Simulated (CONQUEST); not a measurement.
**TlI: 7 runs along one coordinate**

System: TlI (2 atoms in the cell).
Method: Kohn-Sham DFT of a periodic cell, PBEsol, PseudoDojo NC PBEsol, no spin polarisation (CONQUEST 1.3).

The 7 runs differ only in the geometry, by an even scaling of the cell at fixed fractional positions. The structure derives from an entry of the Crystallography Open Database.

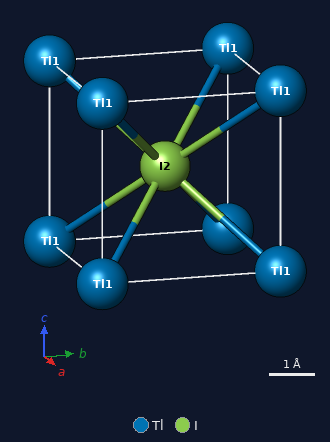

Figure 1. The structure of run 4 (ball-and-stick view of the cell of the calculation, seen slightly off an axis; atoms are numbered from 1 in the order of the input).

## Input of run 4
```
IO.Title TlI
IO.Coordinates coords.dat
IO.FractionalAtomicCoords T
IO.Iprint 2
IO.Iprint_init 1
General.NumberOfSpecies 2
General.PseudopotentialType hamann
AtomMove.TypeOfRun static
AtomMove.FullStress T
Grid.PointsAlongX 40
Grid.PointsAlongY 40
Grid.PointsAlongZ 40
DM.SolutionMethod diagon
Diag.MPMesh T
Diag.GammaCentred T
Diag.MPMeshX 6
Diag.MPMeshY 6
Diag.MPMeshZ 6
Diag.kT 0.00183747
minE.SCTolerance 1e-6
SC.MaxIters 100
IO.AtomChargeOutput T
%block ChemicalSpeciesLabel
1 204.380 Tl
2 126.900 I
%endblock
```

Command:
```bash
OMP_NUM_THREADS=1 Conquest
```

Lattice vectors (Å) and fractional positions of run 4:
```
   4.198000    0.000000    0.000000
   0.000000    4.198000    0.000000
   0.000000    0.000000    4.198000
Tl  0.000000  0.000000  0.000000
I   0.500000  0.500000  0.500000
```

Run 2 has the same physical settings and fractional positions; its lattice vectors (Å) are:
```
   4.141263    0.000000    0.000000
   0.000000    4.141263    0.000000
   0.000000    0.000000    4.141263
```

## Results, with one run withheld

```csv
run,volume per atom (Å³),"free energy per atom, from the lowest run given (meV)",pressure (GPa),gap on the mesh (eV)
1,34.772,1.05,0.67,1.28
2,35.511,?,?,?
3,36.251,0.00,−0.66,1.45
4,36.991,3.16,−0.77,1.52
5,37.731,7.50,−1.19,1.58
6,38.471,13.57,−1.54,1.65
7,39.211,21.68,−2.05,1.70
```

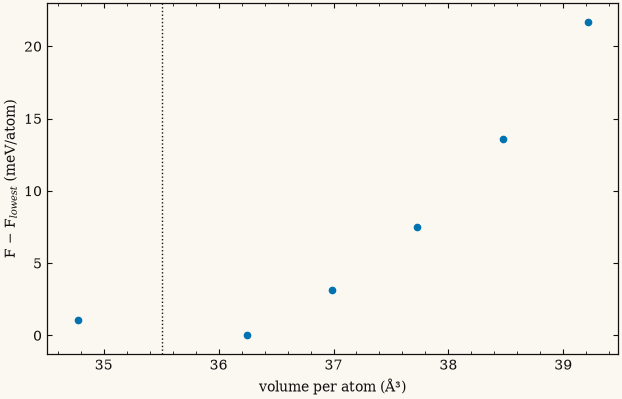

Figure 2. Free energy per atom of the runs given; the dotted line marks run 2.

What should run 2 give?

A cubic polynomial in V^(−2/3) (the Birch–Murnaghan form), fitted to the 6 runs given, misses them by at most 0.26 meV per atom. With x = V^(−2/3) − 0.08975 Å⁻², it reads F = 3.9701 − 3504.7 x + 6.8885e+05 x² − 2.7285e+06 x³ (meV per atom). At run 2 it gives −0.50 meV per atom, and the run itself gives −1.18. The slope of the fit gives a pressure −dF/dV of 0.08 GPa there, and the run prints 0.11 GPa. The fit has its minimum at 35.642 Å³ per atom, where V d²F/dV² gives 22.7 GPa: the bulk modulus at this level, since symmetry fixes the shape and the positions. The gap on the mesh goes, without turning, from 1.28 eV in run 1 to 1.70 eV in run 7; run 2 has 1.37 eV. These are gaps of this functional on this mesh, which can miss the band edges; they aren't the measured gap.

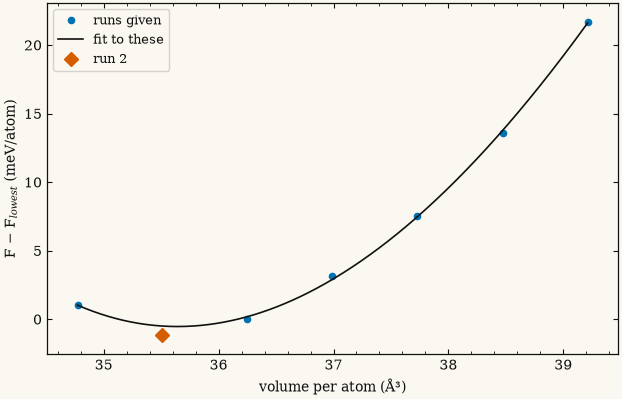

Figure 3. The fit and the withheld run.

## Some lines of the output (run 2)
```
[...]
      Using Fermi-Dirac smearing
          DFT Total Energy                 :       -73.662872864589730 Ha
          DFT Total Energy                 :       -73.669610483680955 Ha
          Free Energy (E-TS)               :       -73.669718490750853 Ha
          DFT Total Energy                 :       -73.669696402672457 Ha
          Free Energy (E-TS)               :       -73.669700781757669 Ha
          DFT Total Energy                 :       -73.669700102873080 Ha
          Free Energy (E-TS)               :       -73.669700381002684 Ha
          DFT Total Energy                 :       -73.669700354740669 Ha
          Free Energy (E-TS)               :       -73.669700388896132 Ha
          DFT Total Energy                 :       -73.669700356838689 Ha
      | Free Energy as E-TS      =       -73.669700388896132 Ha
      |* DFT total energy        =       -73.669700356838689 Ha
    force: Average pressure:      0.11208169 GPa
```

Notes: Further notes kept with the run: readDiagInfo: matrix size is a prime number 31; readDiagInfo: prime: set block_size_c = block_size_r = 1. Spin–orbit coupling is left out, which matters for Tl. With a small basis of atomic orbitals these values can differ much from converged plane-wave results.

Run times: 7 timed runs behind this (PBEsol equation of state) took 17 to 22 s of wall time each (median 19 s), on one thread of Intel Xeon 6975P-C (Granite Rapids). The hosts were shared with other jobs, which can slow a run.
